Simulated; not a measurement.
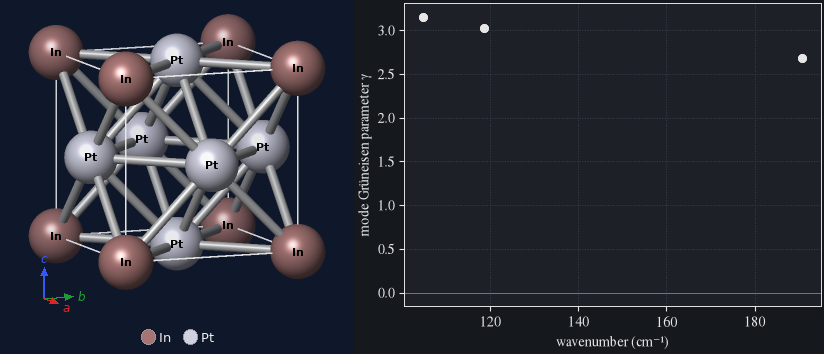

**Figure.** Mode Grüneisen parameters against frequency for InPt₃, space group Pm-3m (No. 221). The cell is drawn beside the plot.

They run from 2.68 to 3.15; none is negative, so every mode shown stiffens under compression.

Calculation: mode Grüneisen parameters, minus d ln(frequency) over d ln(volume), from cells at 0.98 and 1.02 times the rest volume with shape and atoms relaxed, modes matched by rank; plane waves with PAW datasets, Γ-centred k mesh. Level: LDA, no spin polarisation.

wave cutoff 420 eV; k mesh 10×10×10; occupations Fermi–Dirac; smearing width 0.15 eV; phonon method linear response; q mesh 1×1×1.

Starting cell:
```
CELL_PARAMETERS angstrom
3.96637 0.00000 0.00000
0.00000 3.96637 0.00000
0.00000 0.00000 3.96637
ATOMIC_POSITIONS crystal
In 0.00000 0.00000 0.00000
Pt 0.50000 0.50000 0.00000
Pt 0.00000 0.50000 0.50000
Pt 0.50000 0.00000 0.50000
```

Note: metal sensitive to the k mesh.

One of the inputs:
```
crystal:
  lattice:
    - [3.9663730298, 0.0, 0.0]
    - [0.0, 3.9663730298, 0.0]
    - [0.0, 0.0, 3.9663730298]
  atoms:
    - { symbol: In, position: [0.0, 0.0, 0.0] }
    - { symbol: Pt, position: [0.5, 0.5, 0.0] }
    - { symbol: Pt, position: [0.0, 0.5, 0.5] }
    - { symbol: Pt, position: [0.5, 0.0, 0.5] }
basis:
  ecutwfc: 420
kpoints:
  mp_grid: { grid: [10, 10, 10] }
hamiltonian:
  xc: lda
scf:
  occupations: { method: fermi_dirac, width: 0.15 }
output:
  eigenvalues: true
phonons:
  method: dfpt
  eigenvectors: true
```

Command:
```bash
dft run input.yaml --threads 1 --pin off --max-ram 3072MiB --backend cpu --events-out ev --progress --plain --runs-dir out
```

Wall time of the runs: LDA single point (2 runs, 4 atoms), 4.8 to 6.1 s each; LDA cell relaxation (4 atoms), 29 s; LDA phonon run (3 runs), 2.1 to 2.6 min each. They ran on one thread of Intel Xeon Platinum 8375C (Ice Lake). This isn't a like-for-like benchmark. The hosts were shared, so the times are rough. The program was a development build.
